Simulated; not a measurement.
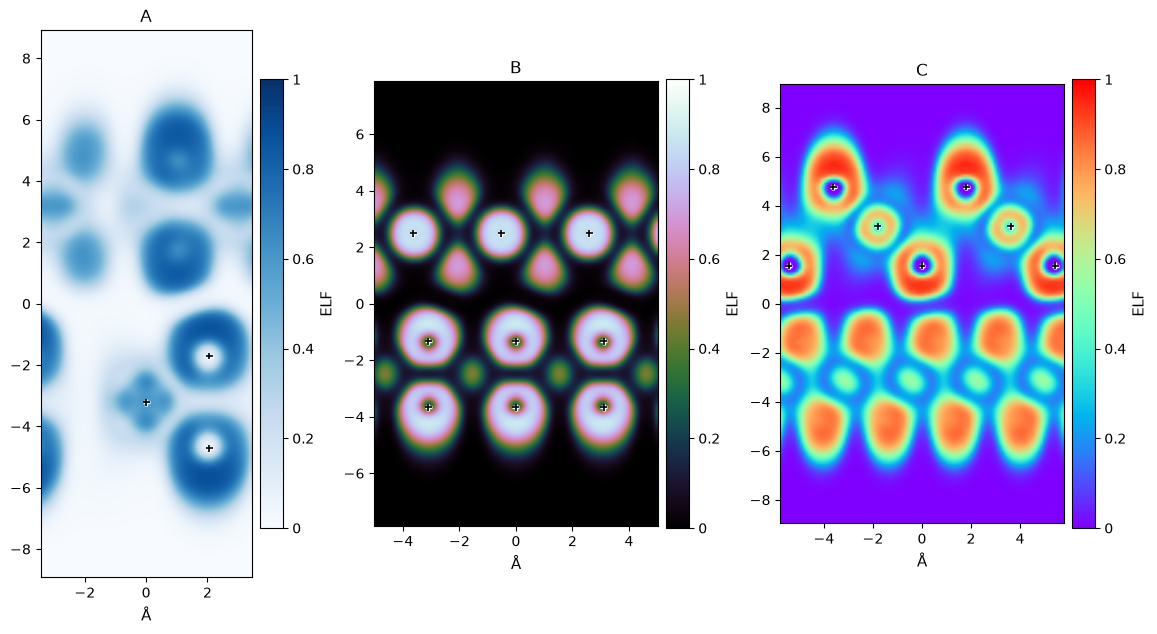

The ELF of 3 systems, each on a plane through atoms (crosses mark nuclei in the plane).

These are results of DFT PBE+D3(BJ), scalar-relativistic, plane waves, PAW, not measurements.

System 1: PtSe2 (slab), the (110) plane of the calculation cell, a cut from vacuum to vacuum. A point of a scan over the structure, not its minimum; not relaxed (largest force 0.4 eV/Å); PAW files of the earlier set (soft_1).

```
CELL_PARAMETERS angstrom
3.56592 0.00000 0.00000
-1.78296 3.08818 0.00000
0.00000 0.00000 23.52926
ATOMIC_POSITIONS crystal
Pt 0.00000 0.00000 0.25531
Se 0.33333 0.66667 0.31937
Se 0.33333 0.66667 0.19125
Pt 0.66667 0.66667 0.52836
Se 0.33333 0.00000 0.59242
Se 0.33333 0.00000 0.46430
```

System 2: MoS2 (slab), the (110) plane of the calculation cell, a cut from vacuum to vacuum. A point of a scan over the structure, not its minimum; computed without spin polarisation; PAW files of the earlier set (soft_1).

```
CELL_PARAMETERS angstrom
3.13466 0.00000 0.00000
-1.56733 2.71469 0.00000
0.00000 0.00000 23.93758
ATOMIC_POSITIONS crystal
S 0.00000 0.00000 0.18799
Mo 0.66667 0.33333 0.25515
S 0.33333 0.66667 0.32214
S 0.50000 0.00000 0.45146
Mo 0.16667 0.33333 0.51845
S 0.83333 0.66667 0.58562
```

System 3: HfO2 (slab), the (010) plane of the calculation cell, a cut from vacuum to vacuum. A point of a scan over the structure, not its minimum; PAW files of the earlier set (soft_1).

Match each panel to its system.

Answer. Panel A is system 1, PtSe2: the plane holds Pt and Se. Pt–Se (2.55 Å): the ELF is about 0.45 at the midpoint. Panel B is system 3, HfO2: the plane holds O and Hf. Hf–Hf (3.11 Å): the ELF is about 0.15 at the midpoint; no localised pair shows between them. Panel C is system 2, MoS2: the plane holds S and Mo. Mo–S (2.42 Å): the ELF peaks at about 0.85 in the valence shell of S, 0.8 Å from its nucleus, and is about 0.40 at the midpoint.

Wall times with 6 atoms in the input: PBE+D3(BJ) single point, 27 s; PBE+D3(BJ) relaxation (2 runs), 37 to 51 s each. They ran on one thread of AMD EPYC 9R45 (Zen 5). Launch command: `dft run input.yaml --threads 1 --pin off --max-ram 3072MiB --backend cpu --events-out ev --progress --plain --runs-dir out`. The times give a sense of scale, and aren't a controlled comparison. The hosts were shared, and the program was a development build.
